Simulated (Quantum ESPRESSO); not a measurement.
# Ta$_{2}$N: 7 runs along one coordinate

System: Ta$_{2}$N (P-3m1, 3 atoms in the cell).
Method: Kohn-Sham DFT of a periodic cell, r2SCAN, SG15 PBE 1.2, no spin polarisation (Quantum ESPRESSO 7.5).

The 7 runs differ only in the geometry, by an even scaling of the cell at fixed fractional positions. The structure derives from a Materials Project entry.

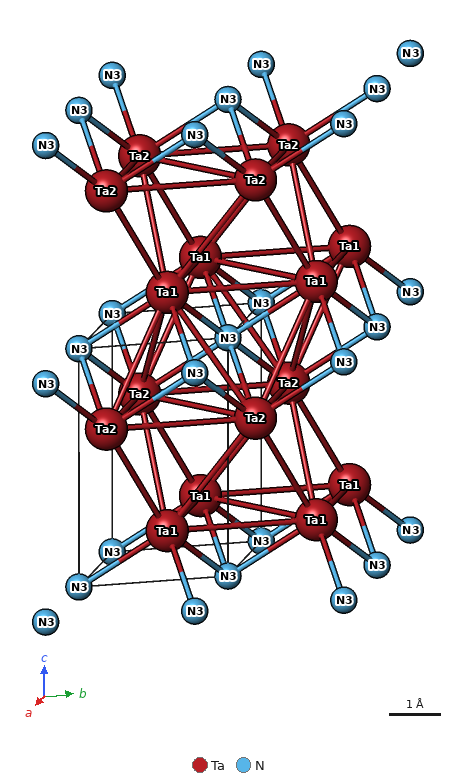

Figure 1. The structure of run 4 (ball-and-stick view of the cell of the calculation, repeated 2 × 2 × 2, seen slightly off an axis; atoms are numbered from 1 in the order of the input).

**Input of run 4**
```
&CONTROL
  calculation = 'scf'
  prefix = 'pwscf'
  outdir = './tmp'
  pseudo_dir = './pseudo'
  tprnfor = .true.
  tstress = .true.
  disk_io = 'nowf'
/
&SYSTEM
  ibrav = 0
  nat = 3
  ntyp = 2
  ecutwfc = 88
  nbnd = 40
  input_dft = 'r2scan'
  occupations = 'smearing'
  smearing = 'fd'
  degauss = 0.00367493
  nosym = .true.
  nr1 = 36
  nr2 = 36
  nr3 = 60
/
&ELECTRONS
  conv_thr = 1d-08
  electron_maxstep = 120
  mixing_beta = 0.5
/
ATOMIC_SPECIES
Ta   180.9479 Ta_ONCV_PBE-1.2.upf
N     14.0070 N_ONCV_PBE-1.2.upf
CELL_PARAMETERS angstrom
   3.1128615060    0.0000000000    0.0000000000
  -1.5564307530    2.6958171426    0.0000000000
   0.0000000000    0.0000000000    4.8698410000
ATOMIC_POSITIONS crystal
Ta     0.3333333333    0.6666666667    0.2547110000
Ta     0.6666666667    0.3333333333    0.7452890000
N      0.0000000000    0.0000000000    0.0000000000
K_POINTS automatic
4 4 2 0 0 0
```

Command:
```bash
OMP_NUM_THREADS=1 mpirun -n 2 pw.x -nk 2 -in pw.in > pw.out
```

Lattice vectors (Å) and fractional positions of run 4:
```
   3.112862    0.000000    0.000000
  -1.556431    2.695817    0.000000
   0.000000    0.000000    4.869841
Ta  0.333333  0.666667  0.254711
Ta  0.666667  0.333333  0.745289
N   0.000000  0.000000  0.000000
```

Run 2 differs from it as follows:
```diff
-   3.1128615060    0.0000000000    0.0000000000
-  -1.5564307530    2.6958171426    0.0000000000
-   0.0000000000    0.0000000000    4.8698410000
+   3.0707906527    0.0000000000    0.0000000000
+  -1.5353953264    2.6593827149    0.0000000000
+   0.0000000000    0.0000000000    4.8040242697
```

**Results, with one run withheld**

```tsv
run	volume per atom (Å³)	free energy per atom, from the lowest run given (meV)	pressure (GPa)
1	12.805	0.00	3.75
2	13.077	?	?
3	13.350	8.85	−8.54
4	13.622	27.83	−13.73
5	13.895	55.16	−18.37
6	14.167	89.95	−22.53
7	14.439	131.45	−26.25
```

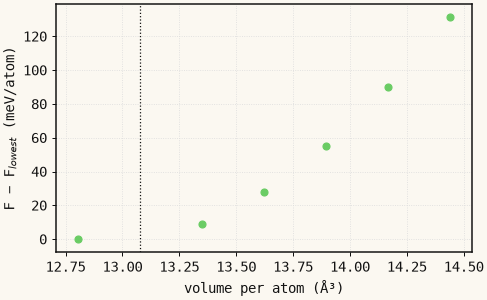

Figure 2. Free energy per atom of the runs given; the dotted line marks run 2.

What should run 2 give?

A cubic polynomial in V^(−2/3) (the Birch–Murnaghan form), fitted to the 6 runs given, misses them by at most 0.04 meV per atom. With x = V^(−2/3) − 0.17470 Å⁻², it reads F = 34.327 − 11002 x + 8.3509e+05 x² + 4.5305e+05 x³ (meV per atom). At run 2 it gives −0.78 meV per atom, and the run itself gives −0.80. The slope of the fit gives a pressure −dF/dV of −2.71 GPa there, and the run prints −2.75 GPa. The fit has its minimum at 12.959 Å³ per atom, where V d²F/dV² gives 305 GPa. Cell shape and fractional positions are held, so this is the stiffness under even scaling; the relaxed bulk modulus wasn't computed.

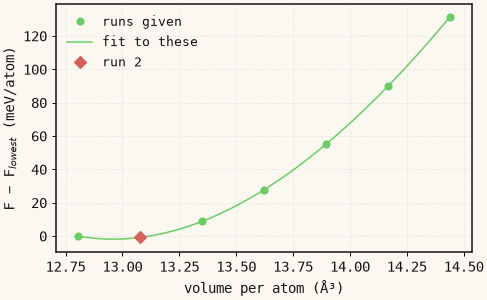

Figure 3. The fit and the withheld run.

**Some lines of the output (run 2)**
```
[...]
     total energy              =   -1010.82076094 Ry
     total energy              =   -1010.88290133 Ry
     total energy              =   -1010.88355365 Ry
     total energy              =   -1010.88372521 Ry
     total energy              =   -1010.88372142 Ry
     total energy              =   -1010.88381508 Ry
     total energy              =   -1010.88381612 Ry
     total energy              =   -1010.88381629 Ry
     total energy              =   -1010.88381630 Ry
     the Fermi energy is    30.3142 ev
!    total energy              =   -1010.88381630 Ry
     The total energy is F=E-TS. E is the sum of the following terms:
     Computing stress (Cartesian axis) and pressure
          total   stress  (Ry/bohr**3)                   (kbar)     P=      -27.46
```

Notes: Further notes kept with the run: potentials made for another functional. Points of doubt noted for this run: coarse mesh; potentials made for another functional. Spin–orbit coupling is left out, which matters for Ta. The cell holds an odd number of electrons but the run has no spin polarisation, so it comes out as a metal. The k-point mesh is coarse for a cell of this size, so the results may not be converged.

Time and hardware: 7 timed runs behind this (r2SCAN single point; inputs of 3 atoms) took 74 s to 1.7 min of wall time each (median 91 s), on 2 MPI ranks of Intel Xeon Platinum 8375C (Ice Lake). The hosts were shared with other jobs, which can slow a run.
